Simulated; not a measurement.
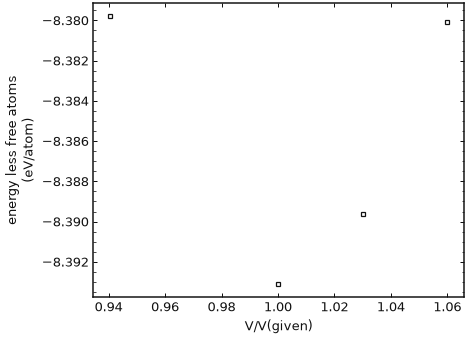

The plot gives the computed energy less free atoms against V/V(given) for MnO, space group Fm-3m (No. 225).

The given structure:
```
Mn O
1.0
     0.00000    2.22200    2.22200
     2.22200    0.00000    2.22200
     2.22200    2.22200    0.00000
Mn O
1 1
Direct
  0.00000 0.00000 0.00000
  0.50000 0.50000 0.50000
```

Computed with an electronic-structure code: periodic Kohn-Sham DFT of a crystal at fixed atoms, scaled to the stated factor times the given cell, energy less spherical unpolarised free atoms. Level: PBE, collinear spin. The state reached is ferromagnetic.

- method: all-electron LAPW
- relativity: scalar
- k mesh: 16×16×16
- occupations: Fermi–Dirac
- smearing width: 0.05 eV
- basis error target: 0.25 (meV/atom)
- nucleus: Gaussian

V(given) is 10.97 Å³/atom.

The point at V/V(given) 0.970 is left out of the plot. What does the calculation give there?

```
V/V(given)  energy less free atoms (eV/atom)
     0.970                           -8.3900
```

Caveats: semilocal functional can close the gap of open d or f salts; the moment on Mn can depend on the start.

Time and hardware: 5 timed runs behind this (inputs of 2 atoms) needed 45 s to 2.2 min of wall time each (median 47 s), on one thread of Intel Xeon Platinum 8488C (Sapphire Rapids), where recorded. Some hosts were shared with other jobs. The program was a development build.
